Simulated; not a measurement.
# Run report: Li6HF6, geometry relaxation (part 3 of 3)

Li6HF6 (slab, 26 atoms in the cell); DFT PBE, scalar-relativistic, plane waves, PAW, no spin polarisation; cutoff 420 eV, 3×3×1 k-mesh, Gaussian smearing of 0.05 eV. The structure derives from an entry of the Crystallography Open Database. The input holds or restrains some coordinates. It belongs to a series of runs on one base structure; here: 1 H2 a cell, flat, over a hollow F-Li site.

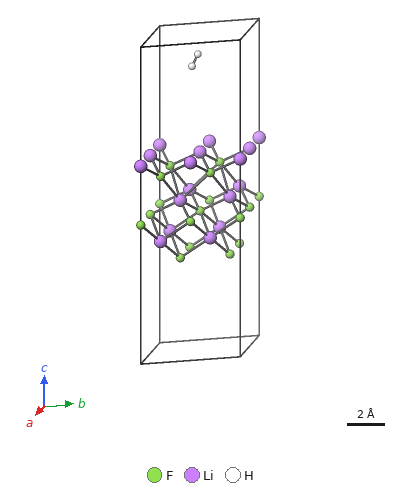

**Figure 1.** The geometry at step 18 of the log (ball-and-stick view of the cell of the calculation, with the vacuum cut short, seen slightly off an axis).

Output, continued
```
  k-point 2: bands = ["-50.5820", "-50.5634", "-50.5540", "-50.5534", "-49.8243", "-49.8058", "-49.7967", "-49.7963", "-46.6736", "-46.6571", "-46.6489", "-46.6489", "-29.2408", "-29.1073", "-29.0369", "-29.0369", "-28.0971", "-27.9765", "-27.9141", "-27.9140", "-22.8358", "-22.6786", "-22.5980", "-22.5980", "-11.6932", "-11.6928", "-11.5094", "-11.1720", "-10.9877", "-10.9867", "-10.9059", "-10.6565", "-10.6562", "-10.3785", "-10.2733", "-10.2730", "-10.2297", "-10.2068", "-9.9717", "-9.6682", "-9.5565", "-9.5562", "-9.4604", "-9.3238", "-9.3137", "-9.3136", "-9.2182", "-9.1545", "-8.8993", "-4.9024", "-4.9024", "-4.7151", "-4.2617", "-4.1211", "-4.0528", "-4.0528", "-3.9505", "-3.9505", "-3.8006", "-3.5850", "-3.4139", "-3.3853", "-1.7406", "-0.1479", "-0.1354", "0.4436", "0.8402", "1.4028", "1.8112", "2.5228", "2.6023", "2.6306", "2.9574", "3.2378", "3.3804", "3.6329", "3.7006", "3.8040", "4.2762", "4.7875", "4.8857", "5.1814", "5.2433", "5.4582", "5.6766", "5.8021", "6.0574"]
  k-point 4: bands = ["-50.5820", "-50.5631", "-50.5552", "-50.5525", "-49.8243", "-49.8058", "-49.7967", "-49.7963", "-46.6736", "-46.6571", "-46.6490", "-46.6489", "-29.2408", "-29.1073", "-29.0369", "-29.0369", "-28.0971", "-27.9765", "-27.9142", "-27.9140", "-22.8358", "-22.6786", "-22.5980", "-22.5980", "-11.6930", "-11.6930", "-11.5094", "-11.1720", "-10.9874", "-10.9871", "-10.9059", "-10.6565", "-10.6563", "-10.3784", "-10.2732", "-10.2732", "-10.2297", "-10.2068", "-9.9718", "-9.6681", "-9.5563", "-9.5563", "-9.4604", "-9.3238", "-9.3137", "-9.3136", "-9.2182", "-9.1545", "-8.8993", "-4.9024", "-4.9024", "-4.7151", "-4.2617", "-4.1211", "-4.0528", "-4.0528", "-3.9505", "-3.9505", "-3.8006", "-3.5850", "-3.4141", "-3.3853", "-1.7411", "-0.1461", "-0.1364", "0.4215", "0.8227", "1.4229", "1.8128", "2.5523", "2.5728", "2.6288", "3.0579", "3.2394", "3.3548", "3.6315", "3.6998", "3.8116", "4.2727", "4.7052", "4.9117", "5.1917", "5.2390", "5.4595", "5.6864", "5.8072", "6.0621"]
--- Relaxed structure (26 steps of the walk, 24 accepted, 0 SCFs on fresh bases) ---
  F+E_penalty+E_count = -12212.33032483 eV   max|allowed force component| = 2.362e-3 eV/Å
  atoms:
    - { symbol: F, position: [0.16666666669999997, 0.3333333333, 0.3351444143] }
    - { symbol: F, position: [0.16666666669999994, 0.8333333333, 0.3351444143] }
    - { symbol: F, position: [0.6666666667, 0.3333333333, 0.3351444143] }
    - { symbol: F, position: [0.6666666666999999, 0.8333333333, 0.3351444143] }
    - { symbol: Li, position: [0.33333333330000003, 0.1666666667, 0.3843294279] }
    - { symbol: Li, position: [0.3333333333, 0.6666666667, 0.3843294279] }
    - { symbol: Li, position: [0.8333333333000003, 0.1666666667, 0.3843294279] }
    - { symbol: Li, position: [0.8333333333000001, 0.6666666667, 0.3843294279] }
    - { symbol: F, position: [0.5, 0.5, 0.4335144415] }
    - { symbol: F, position: [0.5, 0.0, 0.4335144415] }
    - { symbol: F, position: [0.0, 0.5, 0.4335144415] }
    - { symbol: F, position: [0.0, 0.0, 0.4335144415] }
    - { symbol: Li, position: [0.6666528094737904, 0.3333107302965091, 0.4692883870667472] }
    - { symbol: Li, position: [0.6666569447837364, 0.8333493780915769, 0.46928676684912984] }
    - { symbol: Li, position: [0.16667137249042158, 0.3333231471040337, 0.46929790008307565] }
    - { symbol: Li, position: [0.1666885355584818, 0.8333498279764684, 0.4692844829199977] }
    - { symbol: F, position: [0.8333570032198598, 0.6666437054758433, 0.536329584497776] }
    - { symbol: F, position: [0.8333242723939333, 0.1666591150545593, 0.5362538613584792] }
    - { symbol: F, position: [0.33335054260338715, 0.6666835452558212, 0.5362700916009185] }
    - { symbol: F, position: [0.33336269378724026, 0.16665087183274874, 0.5362017096607941] }
    - { symbol: Li, position: [4.300464003098581e-5, 0.49994574921779295, 0.5708340773092934] }
    - { symbol: Li, position: [9.730348064157981e-5, 8.490030168407879e-5, 0.5707910814702438] }
    - { symbol: Li, position: [0.4999270552747115, 0.4999045726999197, 0.5708002167557987] }
    - { symbol: Li, position: [0.4999956615457235, 3.229158418297406e-5, 0.5707890230039667] }
    - { symbol: H, position: [0.1394583228129505, 0.3624573549216589, 0.753128458303699] }
    - { symbol: H, position: [0.12036272288329895, 0.39276026677111586, 0.7828222148543077] }
```

Trajectory as extended XYZ (Å, eV, eV/Å), 4 of the 26 frames kept, from step=1 to step=26
```
26
Lattice="5.7517 0.0000 0.0000 -2.8759 4.9811 0.0000 0.0000 0.0000 23.8703" Properties=species:S:1:pos:R:3:forces:R:3 step=1 energy=-12212.06579
F     0.0000    1.6604    8.0000   -0.0002   0.0001   1.6717
F    -1.4379    4.1509    8.0000    0.0004   0.0000   1.6728
F     2.8759    1.6604    8.0000    0.0003  -0.0003   1.6728
F     1.4379    4.1509    8.0000   -0.0003   0.0002   1.6722
Li    1.4379    0.8302    9.1741   -0.0015   0.0009  -2.8018
Li    0.0000    3.3207    9.1741    0.0007  -0.0013  -2.8034
Li    4.3138    0.8302    9.1741    0.0014   0.0000  -2.8035
Li    2.8759    3.3207    9.1741   -0.0008   0.0004  -2.8002
F     1.4379    2.4906   10.3481   -0.0081   0.0001   1.1606
F     2.8759    0.0000   10.3481    0.0041  -0.0021   1.1742
F    -1.4379    2.4906   10.3481    0.0077  -0.0048   1.1672
F     0.0000    0.0000   10.3481   -0.0044   0.0070   1.1609
Li    2.8759    1.6604   11.2047   -0.0099   0.0169  -0.0324
Li    1.4379    4.1509   11.2047    0.0190  -0.0117  -0.0412
Li    0.0000    1.6604   11.2047    0.0104  -0.0051  -0.0563
Li   -1.4379    4.1509   11.2047   -0.0189  -0.0002  -0.0314
F     2.8759    3.3207   12.8056   -0.0165   0.0001  -0.1376
F     4.3138    0.8302   12.8056    0.0758   0.0358   0.1542
F     0.0000    3.3207   12.8056    0.0158  -0.0882   0.1456
F     1.4379    0.8302   12.8056   -0.0814   0.0563  -0.0151
Li   -1.4379    2.4906   13.6323   -0.1377   0.0920  -0.0728
Li    0.0000    0.0000   13.6323    0.0663  -0.1549  -0.0704
Li    1.4379    2.4906   13.6323    0.1540   0.0264  -0.0735
Li    2.8759    0.0000   13.6323   -0.0741   0.0294  -0.0565
H     0.0000    1.6604   15.8823    0.2897  -0.2075   0.0448
H    -0.6259    2.0736   15.8823   -0.2918   0.2105   0.0970
26
Lattice="5.7517 0.0000 0.0000 -2.8759 4.9811 0.0000 0.0000 0.0000 23.8703" Properties=species:S:1:pos:R:3:forces:R:3 step=9 energy=-12212.29935
F     0.0000    1.6604    8.0000    0.0005  -0.0003   1.6520
F    -1.4379    4.1509    8.0000   -0.0007   0.0001   1.6497
F     2.8759    1.6604    8.0000   -0.0004   0.0006   1.6498
F     1.4379    4.1509    8.0000    0.0007  -0.0004   1.6515
Li    1.4379    0.8302    9.1741    0.0041  -0.0023  -2.7745
Li    0.0000    3.3207    9.1741   -0.0030   0.0030  -2.7730
Li    4.3138    0.8302    9.1741   -0.0042   0.0011  -2.7732
Li    2.8759    3.3207    9.1741    0.0030  -0.0018  -2.7757
F     1.4379    2.4906   10.3481   -0.0063   0.0006   1.1061
F     2.8759    0.0000   10.3481    0.0035  -0.0028   1.1132
F    -1.4379    2.4906   10.3481    0.0062  -0.0028   1.1115
F     0.0000    0.0000   10.3481   -0.0030   0.0047   1.1051
Li    2.8747    1.6616   11.2019    0.0072  -0.0096  -0.0029
Li    1.4398    4.1500   11.1987   -0.0122   0.0069  -0.0006
Li    0.0010    1.6596   11.1981   -0.0065   0.0041  -0.0014
Li   -1.4397    4.1513   11.2020    0.0121  -0.0014  -0.0035
F     2.8790    3.3192   12.7806   -0.0184   0.0097  -0.0139
F     4.3109    0.8307   12.7998    0.0331  -0.0013   0.0121
F    -0.0017    3.3234   12.8015    0.0185  -0.0286   0.0101
F     1.4424    0.8279   12.7879   -0.0335   0.0202  -0.0023
Li   -1.4434    2.4939   13.6166    0.0122  -0.0075  -0.0009
Li    0.0040   -0.0055   13.6096   -0.0087   0.0096  -0.0022
Li    1.4450    2.4902   13.6103   -0.0123   0.0025  -0.0022
Li    2.8733    0.0019   13.6237    0.0084  -0.0044  -0.0009
H    -0.0508    1.6576   17.3071   -0.0104   0.0080   0.0287
H    -0.6367    2.1074   17.4417    0.0101  -0.0077   0.0376
26
Lattice="5.7517 0.0000 0.0000 -2.8759 4.9811 0.0000 0.0000 0.0000 23.8703" Properties=species:S:1:pos:R:3:forces:R:3 step=18 energy=-12212.32936
F     0.0000    1.6604    8.0000    0.0000   0.0000   1.6504
F    -1.4379    4.1509    8.0000    0.0000   0.0000   1.6507
F     2.8759    1.6604    8.0000    0.0000   0.0000   1.6507
F     1.4379    4.1509    8.0000    0.0000   0.0000   1.6505
Li    1.4379    0.8302    9.1741   -0.0004   0.0004  -2.7733
Li    0.0000    3.3207    9.1741    0.0003  -0.0004  -2.7731
Li    4.3138    0.8302    9.1741    0.0005   0.0000  -2.7731
Li    2.8759    3.3207    9.1741   -0.0003   0.0001  -2.7735
F     1.4379    2.4906   10.3481   -0.0008   0.0010   1.1219
F     2.8759    0.0000   10.3481    0.0011  -0.0007   1.1212
F    -1.4379    2.4906   10.3481    0.0009  -0.0004   1.1224
F     0.0000    0.0000   10.3481   -0.0012   0.0001   1.1216
Li    2.8758    1.6604   11.2017   -0.0003  -0.0003   0.0015
Li    1.4380    4.1510   11.2021    0.0000   0.0000  -0.0001
Li    0.0001    1.6603   11.2026    0.0001  -0.0001  -0.0008
Li   -1.4380    4.1510   11.2015    0.0001   0.0004   0.0018
F     2.8759    3.3206   12.8009    0.0002   0.0000   0.0001
F     4.3138    0.8301   12.8010   -0.0004   0.0000  -0.0004
F     0.0000    3.3206   12.8015   -0.0003   0.0004  -0.0005
F     1.4379    0.8302   12.7991    0.0004  -0.0003  -0.0011
Li   -1.4380    2.4904   13.6257    0.0004  -0.0003   0.0004
Li    0.0004    0.0001   13.6245   -0.0003   0.0003   0.0007
Li    1.4380    2.4900   13.6248   -0.0004   0.0001   0.0007
Li    2.8754    0.0002   13.6249    0.0004  -0.0002   0.0004
H    -0.1725    1.7532   18.0363   -0.0392   0.0300   0.0622
H    -0.5164    2.0166   18.6523    0.0399  -0.0306  -0.0624
26
Lattice="5.7517 0.0000 0.0000 -2.8759 4.9811 0.0000 0.0000 0.0000 23.8703" Properties=species:S:1:pos:R:3:forces:R:3 step=26 energy=-12212.33033
F     0.0000    1.6604    8.0000    0.0000   0.0000   1.6508
F    -1.4379    4.1509    8.0000    0.0000   0.0000   1.6507
F     2.8759    1.6604    8.0000    0.0000   0.0000   1.6507
F     1.4379    4.1509    8.0000    0.0000   0.0000   1.6508
Li    1.4379    0.8302    9.1741   -0.0001   0.0001  -2.7733
Li    0.0000    3.3207    9.1741    0.0001  -0.0002  -2.7733
Li    4.3138    0.8302    9.1741    0.0001   0.0001  -2.7733
Li    2.8759    3.3207    9.1741   -0.0001   0.0000  -2.7733
F     1.4379    2.4906   10.3481    0.0004   0.0010   1.1227
F     2.8759    0.0000   10.3481    0.0005  -0.0004   1.1210
F    -1.4379    2.4906   10.3481   -0.0002   0.0003   1.1230
F     0.0000    0.0000   10.3481   -0.0005  -0.0009   1.1224
Li    2.8758    1.6603   11.2021   -0.0002  -0.0003   0.0005
Li    1.4378    4.1510   11.2020   -0.0001   0.0001   0.0001
Li    0.0001    1.6603   11.2023    0.0000   0.0000  -0.0001
Li   -1.4378    4.1510   11.2020    0.0002   0.0003   0.0006
F     2.8761    3.3206   12.8024    0.0000   0.0000  -0.0006
F     4.3137    0.8301   12.8005    0.0000   0.0001  -0.0001
F     0.0001    3.3208   12.8009   -0.0001  -0.0001  -0.0002
F     1.4381    0.8301   12.7993    0.0000   0.0000   0.0002
Li   -1.4375    2.4903   13.6260    0.0005  -0.0003  -0.0002
Li    0.0003    0.0004   13.6250   -0.0002   0.0005   0.0004
Li    1.4378    2.4901   13.6252   -0.0005  -0.0001   0.0004
Li    2.8757    0.0002   13.6249    0.0002  -0.0001   0.0003
H    -0.2403    1.8054   17.9774   -0.0024   0.0018  -0.0009
H    -0.4372    1.9564   18.6862    0.0024  -0.0018   0.0006
```

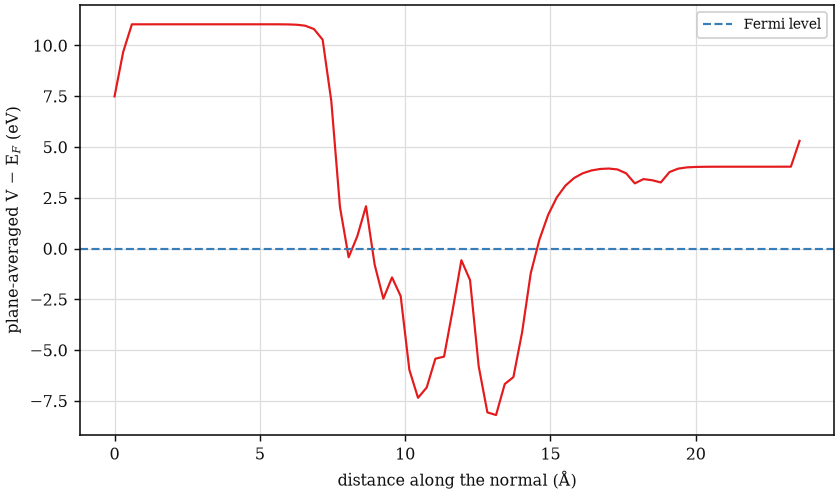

**Figure 2.** Plane average of the electrostatic potential energy of an electron across the cell, from the Fermi level. The vacuum level lies 4.03 eV above the Fermi level on the upper side and 11.04 eV on the lower.

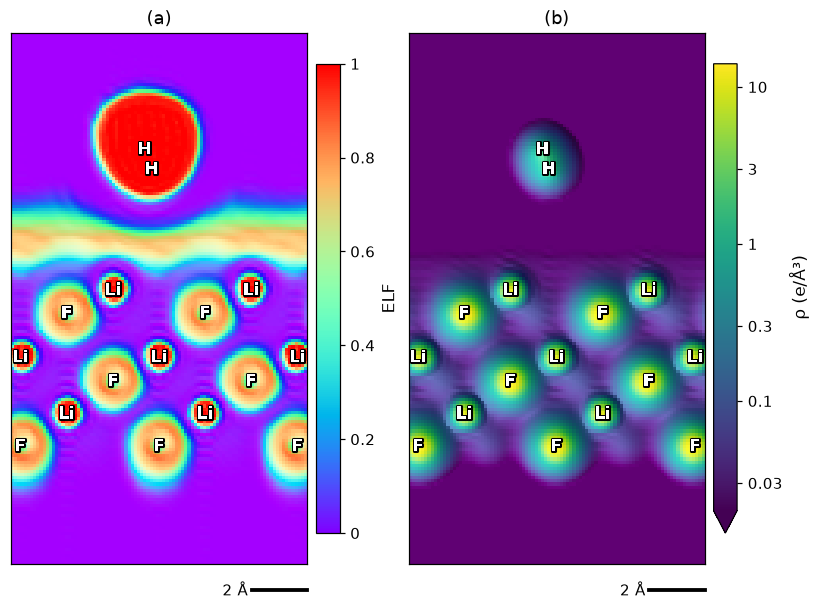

**Figure 3.** (a) ELF; (b) valence pseudo-density on the (110) plane of the calculation cell, a cut from vacuum to vacuum. Atoms in the plane: F, Li and H. H–H (0.75 Å): ρ at the midpoint is about 1.8 e/Å³; the ELF peaks at about 1 between the atoms (a covalent bond by its length). Li–F (1.87 Å): the density is about 0.4 e/Å³ at the midpoint; the ELF is about 0.45 at the midpoint (no shared pair; the contact is polar). Li–F (2.03 Å): ρ is about 0.26 e/Å³ halfway; the ELF is about 0.45 at the midpoint (a polar contact without a shared pair, in a metal). The density dies away to nearly zero in the vacuum. The strong features right at Li lie inside the PAW spheres (semicore, d or f shells) and say nothing about bonding. In a PAW calculation such maps are meaningful between the atoms, not at the nuclei.

Summary

- outcome: converged under the restraints of the input
- electrons treated: 122
- free energy: −12212.3303 eV
- work function, top face: 4.03 eV
- work function, bottom face: 11.04 eV
- Fermi energy: −3.392 eV
- gap on the k-point mesh: none (metallic)
- final volume: 683.88 Å³
- work function (upper face): 4.03 eV
- largest force (length of the vector) at the end, held atoms and coordinates included: 2.773 eV/Å
- wall time: 7 min (CPU time 14 min)
- peak memory: 1.1 GiB

The program warns: the exchange-correlation potential is rough where the density is thin.

Hardware used: 2 threads of Intel Xeon Platinum 8375C (Ice Lake). The host was shared, and the program was a development build.
